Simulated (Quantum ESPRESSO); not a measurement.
## Electronic-structure run, with input and output: Gd (part 1 of 2)

Gd (Im-3m, 1 atom in the cell), computed with Kohn-Sham DFT of a periodic cell, PBEsol, SSSP 1.3 efficiency PBE, spin-polarised (Quantum ESPRESSO 7.5).

The structure derives from an entry of the Crystallography Open Database.

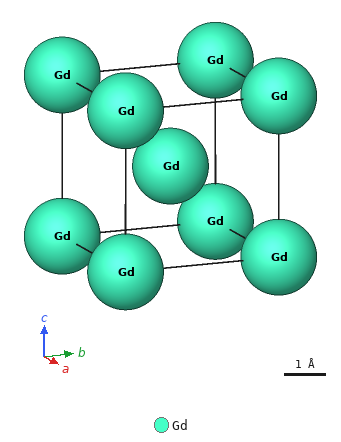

*The structure (spheres-only view of the cell 2 times as large as that of the calculation, set on its symmetry axes, seen slightly off an axis). An atom can appear more than once, as a periodic image.*

**Results in brief**

| quantity | value |
| --- | --- |
| outcome | converged |
| space group (tolerance 0.01 Å) | Im-3m (229) |
| electrons treated | 18 |
| free energy | −9202.5514 eV |
| Fermi energy | 12.075 eV |
| gap on the k-point mesh | none (metallic) |
| net moment of the cell | 7.64 μB |
| integrated absolute moment | 7.64 μB |
| pressure | −2.45 GPa |
| largest force (length of the vector) | under 0.001 eV/Å |
| hardware | 2 threads of Intel Xeon (Sapphire Rapids), 64 GiB of memory available, shared host |
| wall time | 62 s (CPU time 2.1 min) |
| peak memory | 0.48 GiB |

**Remarks**

Further notes kept with the run: potentials made for another functional. Points of doubt noted for this run: potentials made for another functional.

**Input file**
```
&CONTROL
  calculation = 'scf'
  prefix = 'pwscf'
  outdir = './tmp'
  pseudo_dir = './pseudo'
  tprnfor = .true.
  tstress = .true.
  disk_io = 'low'
/
&SYSTEM
  ibrav = 0
  nat = 1
  ntyp = 1
  ecutwfc = 55
  ecutrho = 440
  nbnd = 18
  input_dft = 'pbesol'
  occupations = 'smearing'
  smearing = 'fd'
  degauss = 0.00367493
  nspin = 2
  starting_magnetization(1) = 0.3889
/
&ELECTRONS
  conv_thr = 2d-10
  electron_maxstep = 120
  mixing_beta = 0.3
/
ATOMIC_SPECIES
Gd   157.2500 Gd.paw.z_18.atompaw.wentzcovitch.v1.2.upf
CELL_PARAMETERS angstrom
  -2.0250000000    2.0250000000    2.0250000000
   2.0250000000   -2.0250000000    2.0250000000
   2.0250000000    2.0250000000   -2.0250000000
ATOMIC_POSITIONS crystal
Gd     0.0000000000    0.0000000000    0.0000000000
K_POINTS automatic
9 9 9 0 0 0
```

**File bands.in**
```
&CONTROL
  calculation = 'bands'
  prefix = 'pwscf'
  outdir = './tmp'
  pseudo_dir = './pseudo'
  disk_io = 'low'
  verbosity = 'high'
/
&SYSTEM
  ibrav = 0
  nat = 1
  ntyp = 1
  ecutwfc = 55
  ecutrho = 440
  nbnd = 18
  input_dft = 'pbesol'
  occupations = 'smearing'
  smearing = 'fd'
  degauss = 0.00367493
  nspin = 2
  starting_magnetization(1) = 0.3889
/
&ELECTRONS
  conv_thr = 1d-08
  electron_maxstep = 120
  mixing_beta = 0.3
  diago_full_acc = .true.
  startingwfc = 'random'
/
ATOMIC_SPECIES
Gd   157.2500 Gd.paw.z_18.atompaw.wentzcovitch.v1.2.upf
CELL_PARAMETERS angstrom
  -2.0250000000    2.0250000000    2.0250000000
   2.0250000000   -2.0250000000    2.0250000000
   2.0250000000    2.0250000000   -2.0250000000
ATOMIC_POSITIONS crystal
Gd     0.0000000000    0.0000000000    0.0000000000
K_POINTS crystal
60
 0.0000000000  0.0000000000  0.0000000000 1
 0.0416666667 -0.0416666667  0.0416666667 1
 0.0833333333 -0.0833333333  0.0833333333 1
 0.1250000000 -0.1250000000  0.1250000000 1
 0.1666666667 -0.1666666667  0.1666666667 1
 0.2083333333 -0.2083333333  0.2083333333 1
 0.2500000000 -0.2500000000  0.2500000000 1
 0.2916666667 -0.2916666667  0.2916666667 1
 0.3333333333 -0.3333333333  0.3333333333 1
 0.3750000000 -0.3750000000  0.3750000000 1
 0.4166666667 -0.4166666667  0.4166666667 1
 0.4583333333 -0.4583333333  0.4583333333 1
 0.5000000000 -0.5000000000  0.5000000000 1
 0.4375000000 -0.4375000000  0.5000000000 1
 0.3750000000 -0.3750000000  0.5000000000 1
 0.3125000000 -0.3125000000  0.5000000000 1
 0.2500000000 -0.2500000000  0.5000000000 1
 0.1875000000 -0.1875000000  0.5000000000 1
 0.1250000000 -0.1250000000  0.5000000000 1
 0.0625000000 -0.0625000000  0.5000000000 1
 0.0000000000  0.0000000000  0.5000000000 1
 0.0000000000  0.0000000000  0.4444444444 1
 0.0000000000  0.0000000000  0.3888888889 1
 0.0000000000  0.0000000000  0.3333333333 1
 0.0000000000  0.0000000000  0.2777777778 1
 0.0000000000  0.0000000000  0.2222222222 1
 0.0000000000  0.0000000000  0.1666666667 1
 0.0000000000  0.0000000000  0.1111111111 1
 0.0000000000  0.0000000000  0.0555555556 1
 0.0000000000  0.0000000000  0.0000000000 1
 0.0227272727  0.0227272727  0.0227272727 1
 0.0454545455  0.0454545455  0.0454545455 1
 0.0681818182  0.0681818182  0.0681818182 1
 0.0909090909  0.0909090909  0.0909090909 1
 0.1136363636  0.1136363636  0.1136363636 1
 0.1363636364  0.1363636364  0.1363636364 1
 0.1590909091  0.1590909091  0.1590909091 1
 0.1818181818  0.1818181818  0.1818181818 1
 0.2045454545  0.2045454545  0.2045454545 1
 0.2272727273  0.2272727273  0.2272727273 1
 0.2500000000  0.2500000000  0.2500000000 1
 0.2708333333  0.1875000000  0.2708333333 1
 0.2916666667  0.1250000000  0.2916666667 1
 0.3125000000  0.0625000000  0.3125000000 1
 0.3333333333  0.0000000000  0.3333333333 1
 0.3541666667 -0.0625000000  0.3541666667 1
 0.3750000000 -0.1250000000  0.3750000000 1
 0.3958333333 -0.1875000000  0.3958333333 1
 0.4166666667 -0.2500000000  0.4166666667 1
 0.4375000000 -0.3125000000  0.4375000000 1
 0.4583333333 -0.3750000000  0.4583333333 1
 0.4791666667 -0.4375000000  0.4791666667 1
 0.5000000000 -0.5000000000  0.5000000000 1
 0.2500000000  0.2500000000  0.2500000000 1
 0.2083333333  0.2083333333  0.2916666667 1
 0.1666666667  0.1666666667  0.3333333333 1
 0.1250000000  0.1250000000  0.3750000000 1
 0.0833333333  0.0833333333  0.4166666667 1
 0.0416666667  0.0416666667  0.4583333333 1
 0.0000000000  0.0000000000  0.5000000000 1
```

Run as:
```bash
OMP_NUM_THREADS=1 mpirun -n 2 pw.x -nk 2 -in pw.in > pw.out
OMP_NUM_THREADS=1 mpirun -n 2 pw.x -nk 2 -in bands.in > bands.out
```

**What the program printed**
```
This program is part of the open-source Quantum ESPRESSO suite
     for quantum simulation of materials; please cite
         "P. Giannozzi et al., J. Phys.:Condens. Matter 21 395502 (2009);
         "P. Giannozzi et al., J. Phys.:Condens. Matter 29 465901 (2017);
         "P. Giannozzi et al., J. Chem. Phys. 152 154105 (2020);
          URL
     in publications or presentations arising from this work. More details at

     file Gd.paw.z_18.atompaw.wentzcovitch.v1.2.upf: wavefunction(s)  6S 0P 5D 0D 4F 0F renormalized

     IMPORTANT: XC functional enforced from input :
     Exchange-correlation= PBESOL
                           (   1   4  10   8   0   0   0)
     Any further DFT definition will be discarded
     Please, verify this is what you really want

     Message from routine setup:
     using ibrav=0 with symmetry is DISCOURAGED, use correct ibrav instead

     K-points division:     npool     =       2
     Subspace diagonalization in iterative solution of the eigenvalue problem:
     a serial algorithm will be used

     G-vector sticks info
     --------------------
     sticks:   dense  smooth     PW     G-vecs:    dense   smooth      PW
     Sum        1457     727    221                34905    12479    2123

     Using Slab Decomposition

     bravais-lattice index     =            0
     lattice parameter (alat)  =       6.6280  a.u.
     unit-cell volume          =     224.1464 (a.u.)^3
     number of atoms/cell      =            1
     number of atomic types    =            1
     number of electrons       =        18.00
     number of Kohn-Sham states=           18
     kinetic-energy cutoff     =      55.0000  Ry
     charge density cutoff     =     440.0000  Ry
     scf convergence threshold =      2.0E-10
     mixing beta               =       0.3000
     number of iterations used =            8  plain     mixing
     Exchange-correlation= PBESOL
                           (   1   4  10   8   0   0   0)

     celldm(1)=   6.628031  celldm(2)=   0.000000  celldm(3)=   0.000000
     celldm(4)=   0.000000  celldm(5)=   0.000000  celldm(6)=   0.000000

     crystal axes: (cart. coord. in units of alat)
               a(1) = (  -0.577350   0.577350   0.577350 )
               a(2) = (   0.577350  -0.577350   0.577350 )
               a(3) = (   0.577350   0.577350  -0.577350 )

     reciprocal axes: (cart. coord. in units 2 pi/alat)
               b(1) = ( -0.000000  0.866025  0.866025 )
               b(2) = (  0.866025 -0.000000  0.866025 )
               b(3) = (  0.866025  0.866025  0.000000 )

     PseudoPot. # 1 for Gd read from file:
     Gd.paw.z_18.atompaw.wentzcovitch.v1.2.upf
     Pseudo is Projector augmented-wave + core cor, Zval = 18.0
     Generated using ATOMPAW code
     Shape of augmentation charge: BESSEL
     Using radial grid of 1110 points,  8 beta functions with:
                l(1) =   0
                l(2) =   0
                l(3) =   1
                l(4) =   1
                l(5) =   2
                l(6) =   2
                l(7) =   3
                l(8) =   3
     Q(r) pseudized with 0 coefficients

     atomic species   valence    mass     pseudopotential
     Gd               18.00   157.25000     Gd( 1.00)

     Starting magnetic structure
     atomic species   magnetization
     Gd              0.389

     48 Sym. Ops., with inversion, found

   Cartesian axes

     site n.     atom                  positions (alat units)
         1        Gd     tau(   1) = (   0.0000000   0.0000000   0.0000000  )

     number of k points=    35  Fermi-Dirac smearing, width (Ry)=  0.0037
                       cart. coord. in units 2pi/alat
        k(    1) = (   0.0000000   0.0000000   0.0000000), wk =   0.0013717
        k(    2) = (   0.0962250   0.0962250   0.0000000), wk =   0.0164609
        k(    3) = (   0.1924501   0.1924501   0.0000000), wk =   0.0164609
        k(    4) = (   0.2886751   0.2886751   0.0000000), wk =   0.0164609
        k(    5) = (   0.3849002   0.3849002   0.0000000), wk =   0.0164609
        k(    6) = (   0.1924501   0.0962250   0.0962250), wk =   0.0329218
        k(    7) = (   0.2886751   0.1924501   0.0962250), wk =   0.0658436
        k(    8) = (   0.3849002   0.2886751   0.0962250), wk =   0.0658436
        k(    9) = (   0.4811252   0.3849002   0.0962250), wk =   0.0329218
        k(   10) = (   0.3849002   0.1924501   0.1924501), wk =   0.0329218
        k(   11) = (   0.4811252   0.2886751   0.1924501), wk =   0.0658436
        k(   12) = (   0.5773503   0.2886751   0.2886751), wk =   0.0109739
        k(   13) = (   0.1924501   0.1924501   0.1924501), wk =   0.0109739
        k(   14) = (   0.2886751   0.2886751   0.1924501), wk =   0.0329218
        k(   15) = (   0.3849002   0.3849002   0.1924501), wk =   0.0329218
        k(   16) = (  -0.0000000  -0.0000000   0.1924501), wk =   0.0082305
        k(   17) = (   0.3849002   0.2886751   0.2886751), wk =   0.0329218
        k(   18) = (   0.4811252   0.3849002   0.2886751), wk =   0.0329218
        k(   19) = (   0.0000000  -0.0962250   0.2886751), wk =   0.0329218
        k(   20) = (  -0.0000000  -0.1924501   0.3849002), wk =   0.0329218
        k(   21) = (   0.0962250  -0.0962250   0.3849002), wk =   0.0329218
        k(   22) = (   0.0000000  -0.2886751   0.4811252), wk =   0.0329218
        k(   23) = (   0.0962250  -0.1924501   0.4811252), wk =   0.0658436
        k(   24) = (  -0.7698004  -0.2886751  -0.2886751), wk =   0.0329218
        k(   25) = (  -0.6735753  -0.1924501  -0.2886751), wk =   0.0329218
        k(   26) = (   0.3849002   0.3849002   0.3849002), wk =   0.0109739
        k(   27) = (   0.0000000   0.0000000   0.3849002), wk =   0.0082305
        k(   28) = (  -0.0000000  -0.0962250   0.4811252), wk =   0.0329218
        k(   29) = (   0.0000000  -0.1924501   0.5773503), wk =   0.0329218
        k(   30) = (   0.0962250  -0.0962250   0.5773503), wk =   0.0329218
        k(   31) = (  -0.7698004  -0.1924501  -0.1924501), wk =   0.0329218
        k(   32) = (  -0.0000000  -0.0000000   0.5773503), wk =   0.0082305
        k(   33) = (   0.0000000  -0.0962250   0.6735753), wk =   0.0329218
        k(   34) = (  -0.7698004  -0.0962250  -0.0962250), wk =   0.0109739
        k(   35) = (   0.0000000   0.0000000   0.7698004), wk =   0.0082305

     Dense  grid:    34905 G-vectors     FFT dimensions: (  45,  45,  45)

     Smooth grid:    12479 G-vectors     FFT dimensions: (  32,  32,  32)

     Generating pointlists ...
     new r_m :   0.4125 (alat units)  2.7341 (a.u.) for type    1

     Initial potential from superposition of free atoms

     starting charge      17.9948, renormalised to      18.0000
     Starting wfcs are   32 randomized atomic wfcs
     Checking if some PAW data can be deallocated...

     Self-consistent Calculation

     iteration #  1     ecut=    55.00 Ry     beta= 0.30
     Davidson diagonalization with overlap
     ethr =  1.00E-02,  avg # of iterations =  5.2

     total energy              =    -675.75157298 Ry
     estimated scf accuracy    <       0.79874793 Ry

     total magnetization       =     6.26 Bohr mag/cell
     absolute magnetization    =     6.26 Bohr mag/cell

     iteration #  2     ecut=    55.00 Ry     beta= 0.30
     Davidson diagonalization with overlap
     ethr =  4.44E-03,  avg # of iterations =  2.3

     total energy              =    -675.61413503 Ry
     estimated scf accuracy    <       5.16523300 Ry

     total magnetization       =     5.17 Bohr mag/cell
     absolute magnetization    =     5.17 Bohr mag/cell

     iteration #  3     ecut=    55.00 Ry     beta= 0.30
     Davidson diagonalization with overlap
     ethr =  4.44E-03,  avg # of iterations =  1.7

     total energy              =    -676.24453519 Ry
     estimated scf accuracy    <       0.22396355 Ry

     total magnetization       =     8.03 Bohr mag/cell
     absolute magnetization    =     8.03 Bohr mag/cell

     iteration #  4     ecut=    55.00 Ry     beta= 0.30
     Davidson diagonalization with overlap
     ethr =  1.24E-03,  avg # of iterations =  1.1

     total energy              =    -676.31458331 Ry
     estimated scf accuracy    <       0.27450764 Ry

     total magnetization       =     8.04 Bohr mag/cell
     absolute magnetization    =     8.04 Bohr mag/cell

     iteration #  5     ecut=    55.00 Ry     beta= 0.30
     Davidson diagonalization with overlap
     ethr =  1.24E-03,  avg # of iterations =  1.7

     total energy              =    -676.33705376 Ry
     estimated scf accuracy    <       0.55256868 Ry

     total magnetization       =     6.39 Bohr mag/cell
     absolute magnetization    =     6.39 Bohr mag/cell

     iteration #  6     ecut=    55.00 Ry     beta= 0.30
     Davidson diagonalization with overlap
     ethr =  1.24E-03,  avg # of iterations =  1.1

     total energy              =    -676.37604205 Ry
     estimated scf accuracy    <       0.00238218 Ry

     total magnetization       =     7.66 Bohr mag/cell
     absolute magnetization    =     7.66 Bohr mag/cell

     iteration #  7     ecut=    55.00 Ry     beta= 0.30
     Davidson diagonalization with overlap
     ethr =  1.32E-05,  avg # of iterations =  3.3

     total energy              =    -676.37466772 Ry
     estimated scf accuracy    <       0.01197710 Ry

     total magnetization       =     7.56 Bohr mag/cell
     absolute magnetization    =     7.56 Bohr mag/cell

     iteration #  8     ecut=    55.00 Ry     beta= 0.30
     Davidson diagonalization with overlap
     ethr =  1.32E-05,  avg # of iterations =  1.5

     total energy              =    -676.37509761 Ry
     estimated scf accuracy    <       0.00420967 Ry

     total magnetization       =     7.61 Bohr mag/cell
     absolute magnetization    =     7.61 Bohr mag/cell

     iteration #  9     ecut=    55.00 Ry     beta= 0.30
     Davidson diagonalization with overlap
     ethr =  1.32E-05,  avg # of iterations =  1.1

     total energy              =    -676.37477570 Ry
     estimated scf accuracy    <       0.00158446 Ry

     total magnetization       =     7.63 Bohr mag/cell
     absolute magnetization    =     7.63 Bohr mag/cell

     iteration # 10     ecut=    55.00 Ry     beta= 0.30
     Davidson diagonalization with overlap
     ethr =  8.80E-06,  avg # of iterations =  1.8

     total energy              =    -676.37504496 Ry
     estimated scf accuracy    <       0.00003374 Ry

     total magnetization       =     7.64 Bohr mag/cell
     absolute magnetization    =     7.64 Bohr mag/cell

     iteration # 11     ecut=    55.00 Ry     beta= 0.30
     Davidson diagonalization with overlap
     ethr =  1.87E-07,  avg # of iterations =  2.4

     total energy              =    -676.37505378 Ry
     estimated scf accuracy    <       0.00002437 Ry

     total magnetization       =     7.64 Bohr mag/cell
     absolute magnetization    =     7.64 Bohr mag/cell

     iteration # 12     ecut=    55.00 Ry     beta= 0.30
     Davidson diagonalization with overlap
     ethr =  1.35E-07,  avg # of iterations =  1.2

     total energy              =    -676.37505585 Ry
     estimated scf accuracy    <       0.00001739 Ry

     total magnetization       =     7.63 Bohr mag/cell
     absolute magnetization    =     7.63 Bohr mag/cell

     iteration # 13     ecut=    55.00 Ry     beta= 0.30
     Davidson diagonalization with overlap
     ethr =  9.66E-08,  avg # of iterations =  1.0

     total energy              =    -676.37505389 Ry
     estimated scf accuracy    <       0.00001069 Ry

     total magnetization       =     7.63 Bohr mag/cell
     absolute magnetization    =     7.63 Bohr mag/cell

     iteration # 14     ecut=    55.00 Ry     beta= 0.30
     Davidson diagonalization with overlap
     ethr =  5.94E-08,  avg # of iterations =  1.0

     total energy              =    -676.37505266 Ry
     estimated scf accuracy    <       0.00000339 Ry

     total magnetization       =     7.63 Bohr mag/cell
     absolute magnetization    =     7.63 Bohr mag/cell

     iteration # 15     ecut=    55.00 Ry     beta= 0.30
     Davidson diagonalization with overlap
     ethr =  1.88E-08,  avg # of iterations =  1.7

     total energy              =    -676.37505358 Ry
     estimated scf accuracy    <       0.00000007 Ry

     total magnetization       =     7.64 Bohr mag/cell
     absolute magnetization    =     7.64 Bohr mag/cell

     iteration # 16     ecut=    55.00 Ry     beta= 0.30
     Davidson diagonalization with overlap
     ethr =  3.66E-10,  avg # of iterations =  2.8

     total energy              =    -676.37505355 Ry
     estimated scf accuracy    <       0.00000011 Ry

     total magnetization       =     7.64 Bohr mag/cell
     absolute magnetization    =     7.64 Bohr mag/cell

     iteration # 17     ecut=    55.00 Ry     beta= 0.30
     Davidson diagonalization with overlap
     ethr =  3.66E-10,  avg # of iterations =  1.7

     total energy              =    -676.37505358 Ry
     estimated scf accuracy    <          2.4E-09 Ry

     total magnetization       =     7.64 Bohr mag/cell
     absolute magnetization    =     7.64 Bohr mag/cell

     iteration # 18     ecut=    55.00 Ry     beta= 0.30
     Davidson diagonalization with overlap
     ethr =  1.33E-11,  avg # of iterations =  2.0

     total energy              =    -676.37505358 Ry
     estimated scf accuracy    <          2.1E-09 Ry

     total magnetization       =     7.64 Bohr mag/cell
     absolute magnetization    =     7.64 Bohr mag/cell

     iteration # 19     ecut=    55.00 Ry     beta= 0.30
     Davidson diagonalization with overlap
     ethr =  1.14E-11,  avg # of iterations =  1.3

     Magnetic moment per site  (integrated on atomic sphere of radius R)
     atom   1 (R=0.412)  charge= 16.4032  magn=  7.3492

     End of self-consistent calculation

 ------ SPIN UP ------------

          k = 0.0000 0.0000 0.0000 (  1505 PWs)   bands (ev):

   -33.2637 -10.2924 -10.2924 -10.2924   6.9924   7.3503   7.3503   7.3503
     7.4813   7.4813   7.4813   7.5124  13.3145  13.3145  13.3145  15.5470
    15.5470  22.5533

          k = 0.0962 0.0962 0.0000 (  1521 PWs)   bands (ev):

   -33.2560 -10.3788 -10.3194 -10.2928   7.3386   7.3547   7.3590   7.3608
     7.4711   7.4751   7.4771   7.4998  13.0821  13.2137  13.6830  15.2309
    15.5570  22.8484
```
